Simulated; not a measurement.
## Energy of AlNi along an even scaling of the cell

System: AlNi (2 atoms in the cell).
Method: Kohn-Sham DFT of a periodic cell, LDA, built-in PAW, spin-polarised.

The 5 runs differ only in the geometry, by an even scaling of the cell at fixed fractional positions. The structure derives from an entry of the Crystallography Open Database.

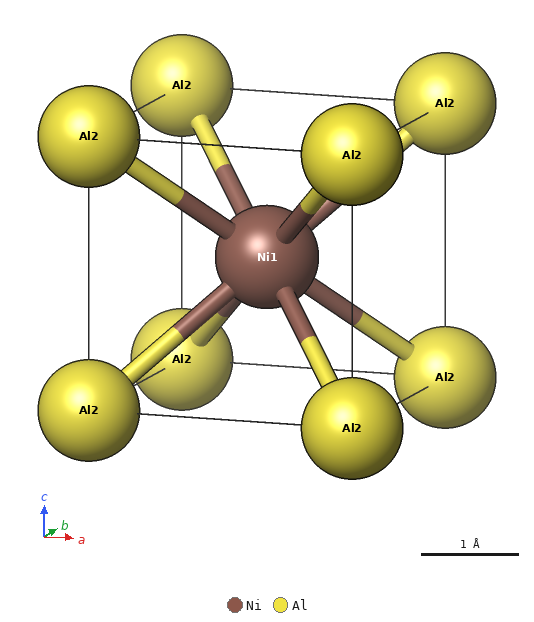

Figure 1. The structure of run 3 (ball-and-stick view of the cell of the calculation, seen slightly off an axis; atoms are numbered from 1 in the order of the input).

### Input of run 3
```yaml
crystal:
  lattice:
    - [2.9000800262, 0.0, 0.0]
    - [0.0, 2.9000800262, 0.0]
    - [0.0, 0.0, 2.9000800262]
  atoms:
    - { symbol: Ni, position: [0.5, 0.5, 0.5], spin: 1.0 }
    - { symbol: Al, position: [0.0, 0.0, 0.0] }
hamiltonian:
  xc: lda
  pseudopotentials: { kind: paw }
magnetization:
  spin_polarized: true
kpoints:
  mp_grid: { grid: [9, 9, 9] }
scf:
  occupations: { method: fermi_dirac, width: 0.05 }
output:
  forces: true
  stress: true
  eigenvalues: true
```

Command:
```bash
dft run input.yaml --threads 2 --pin off --max-ram 5632MiB --backend cpu --events-out ev --progress --plain --runs-dir out
```

Run 4 differs from it as follows:
```diff
-    - [2.9000800262, 0.0, 0.0]
-    - [0.0, 2.9000800262, 0.0]
-    - [0.0, 0.0, 2.9000800262]
+    - [2.9189122424, 0.0, 0.0]
+    - [0.0, 2.9189122424, 0.0]
+    - [0.0, 0.0, 2.9189122424]
```

### Results, with one run withheld

| run | volume per atom (Å³) | free energy per atom, from the lowest run given (meV) | pressure (GPa) |
| --- | --- | --- | --- |
| 1 | 11.239 | 0.00 | 1.98 |
| 2 | 11.478 | 0.03 | −1.95 |
| 3 | 12.196 | 31.08 | −11.39 |
| 4 | 12.435 | ? | ? |
| 5 | 12.674 | 72.39 | −16.11 |

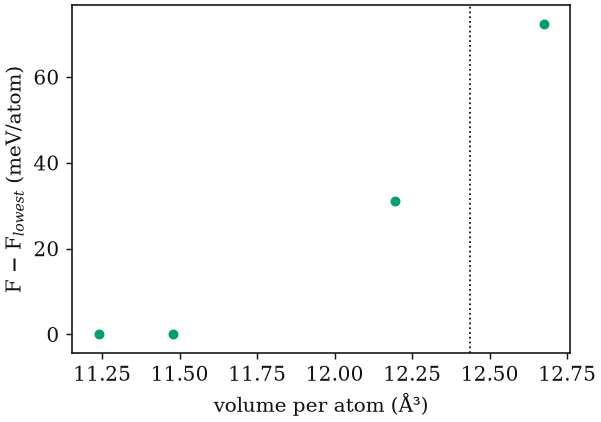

Figure 2. Free energy per atom of the runs given; the dotted line marks run 4.

What should run 4 give?

A quadratic polynomial in V^(−2/3) (the Birch–Murnaghan form), fitted to the 4 runs given, misses them by at most 0.05 meV per atom. With x = V^(−2/3) − 0.19213 Å⁻², it reads F = 11.994 − 4349.4 x + 3.7271e+05 x² (meV per atom). At run 4 it gives 49.93 meV per atom, and the run itself gives 49.98. The slope of the fit gives a pressure −dF/dV of −13.90 GPa there, and the run prints −13.88 GPa. The fit has its minimum at 11.353 Å³ per atom, where V d²F/dV² gives 183 GPa: the bulk modulus at this level, since symmetry fixes the shape and the positions.

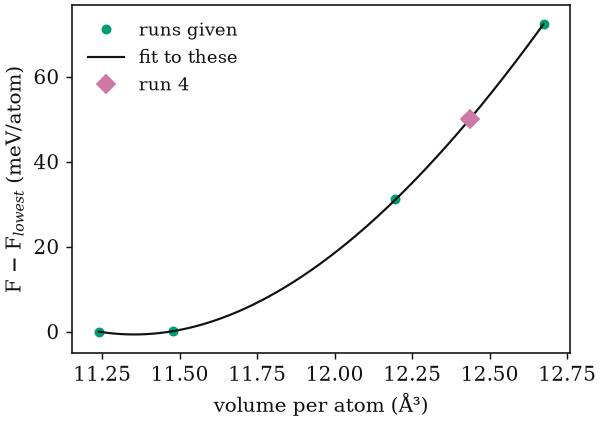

Figure 3. The fit and the withheld run.

### Output, shortened to warnings, some set-up lines, iterations and results (run 4)
```
WARN: the starting moments were not kept: the SCF closed with an absolute magnetisation of 1.2e-7 μB, where they sum to 1 μB in size (1 site). That is at most 0.1 of that sum. Measured as dr2_m measures the in/out step, that magnetisation stands 3.0e-14 eV from none, at or under the dr2_threshold of 1.0e-7 eV: it is no larger than a step whose dr2_m would equal this threshold. The system may hold …
Basis set: ecut = 420 eV, 461 PW (Γ)
Symmetry: 48 space group operations
k-points: 35 of 729
Initial density: superposition of atomic densities (chi_scale 0.1, normalization cell)
[...]
SCF iter   1: F=—  HF=-6286.297837 eV  |F-HF|=—  |Δ(HF+E_count)|=         —  Δρ=1.03e-1 (↑1.03e-1 ↓5.46e-2)  dr2=5.40e-1  dr2_m=1.34e0  M=0.153 μB ∫|m|=0.181 μB  β_m=0.30  …
SCF iter   2: F=—  HF=-6286.229542 eV  |F-HF|=—  |Δ(HF+E_count)|=   6.83e-2  Δρ=8.22e-2 (↑4.49e-2 ↓8.22e-2)  dr2=4.85e-1  dr2_m=8.90e-1  M=0.071 μB ∫|m|=0.099 μB  β_m=0.54  …
SCF iter   3: F=—  HF=-6287.306480 eV  |F-HF|=—  |Δ(HF+E_count)|=    1.08e0  Δρ=5.19e-2 (↑5.19e-2 ↓1.76e-2)  dr2=1.94e-1  dr2_m=2.63e-1  M=0.041 μB ∫|m|=0.062 μB  β_m=0.65  …
SCF iter   4: F=—  HF=-6287.566495 eV  |F-HF|=—  |Δ(HF+E_count)|=   2.60e-1  Δρ=1.05e-2 (↑1.05e-2 ↓3.96e-3)  dr2=3.29e-2  dr2_m=3.05e-3  M=-0.004 μB ∫|m|=0.004 μB  β_m=0.74  …
SCF iter   5: F=—  HF=-6287.561470 eV  |F-HF|=—  |Δ(HF+E_count)|=   5.02e-3  Δρ=6.39e-3 (↑3.42e-3 ↓6.39e-3)  dr2=1.59e-2  dr2_m=5.19e-4  M=0.002 μB ∫|m|=0.004 μB  β_m=0.75  …
SCF iter   6: F=—  HF=-6287.561898 eV  |F-HF|=—  |Δ(HF+E_count)|=   4.28e-4  Δρ=1.83e-3 (↑4.09e-4 ↓1.83e-3)  dr2=3.98e-4  dr2_m=2.77e-4  M=0.001 μB ∫|m|=0.002 μB  β_m=0.88  …
SCF iter   7: F=—  HF=-6287.562021 eV  |F-HF|=—  |Δ(HF+E_count)|=   1.23e-4  Δρ=2.80e-4 (↑2.80e-4 ↓6.28e-5)  dr2=2.17e-5  dr2_m=3.30e-6  M=0.000 μB ∫|m|=0.000 μB  β_m=0.87  …
SCF iter   8: F=—  HF=-6287.562019 eV  |F-HF|=—  |Δ(HF+E_count)|=   1.78e-6  Δρ=8.41e-5 (↑1.33e-5 ↓8.41e-5)  dr2=1.67e-6  dr2_m=3.08e-7  M=0.000 μB ∫|m|=0.000 μB  β_m=0.88  …
SCF iter   9: F=—  HF=-6287.562019 eV  |F-HF|=—  |Δ(HF+E_count)|=   1.05e-7  Δρ=1.41e-5 (↑1.41e-5 ↓2.68e-6)  dr2=5.00e-8  dr2_m=8.17e-9  M=0.000 μB ∫|m|=0.000 μB  β_m=0.92  …
SCF iter  10: F=—  HF=-6287.562019 eV  |F-HF|=—  |Δ(HF+E_count)|=   4.23e-9  Δρ=5.48e-6 (↑5.48e-6 ↓3.07e-6)  dr2=1.32e-8  dr2_m=3.41e-10  M=0.000 μB ∫|m|=0.000 μB  β_m=0.96  …
SCF iter  11: F=—  HF=-6287.562019 eV  |F-HF|=—  |Δ(HF+E_count)|=   1.17e-9  Δρ=1.02e-6 (↑1.02e-6 ↓7.54e-7)  dr2=5.91e-10  dr2_m=4.12e-12  M=0.000 μB ∫|m|=0.000 μB  β_m=0.85  …
SCF iter  12: F=-6287.562019 eV  HF=-6287.562019 eV  |F-HF|=2.73e-12  |Δ(HF+E_count)|=  3.37e-11  Δρ=1.96e-8 (↑1.40e-8 ↓1.96e-8)  dr2=6.13e-14  dr2_m=4.28e-14  M=0.000 μB …
SCF 1 converged in 12 iterations: F = -6287.562019 eV  dr2 = 6.13e-14
WARN: the starting moments were not kept: the SCF closed with an absolute magnetisation of 1.2e-7 μB, where they sum to 1 μB in size (1 site). That is at most 0.1 of that sum. Measured as dr2_m measures the in/out step, that magnetisation stands 3.0e-14 eV from none, at or under the dr2_threshold …
SCF converged after 12 iterations
Magnetization: 0.0000 μB (10.5000 up, 10.5000 down)
Absolute magnetization: 0.0000 μB (∫|ρ↑−ρ↓|, with the PAW one-centre terms)
Spin contamination: 0.0000 ħ² per cell (⟨S²⟩ above its minimum at these occupations)
Per-site moments (μB) at R_I (Å): [(9.246325465499018e-8, 1.0427390132510181), (-9.40076321759005e-9, 1.0427390132510181)]
Free energy (F): -6287.562019 eV
Harris-Foulkes:  -6287.562019 eV  (|F-HF|=2.73e-12)
Internal energy: -6287.554925 eV  (E = F + TS)
E sigma→0 (E₀):  -6287.558472 eV
Entropy (-TS):   -0.007094 eV (-3.547 meV/atom)
Fermi energy:    12.976604 eV
--- Per-component energies (eV) ---
  E_band       = -351.063061
  E_kinetic    = 310.432968
  E_local      = -4505.349063  (includes V_loc(G=0)·N_el)
  E_nonlocal   = 651.457801
  E_hartree    = 1934.197581
  E_xc         = -124.946914
  E_vxc        = -140.154357  (∫ρ·V_xc dr)
  E_paw        = -2009.702488  (= ΣΔE_a)
  E_vpaw       = -535.845992  (= ΣTr[D̂ρ^β])
[...]
```

The program warns: starting moments were lost or changed.

Cost: 5 timed runs behind this (LDA single point; inputs of 2 atoms) needed 0.79 to 1.1 s of wall time each (median 0.96 s), on 2 threads of Intel Xeon Platinum 8559C (Emerald Rapids). The hosts were shared with other jobs. The program was a development build.
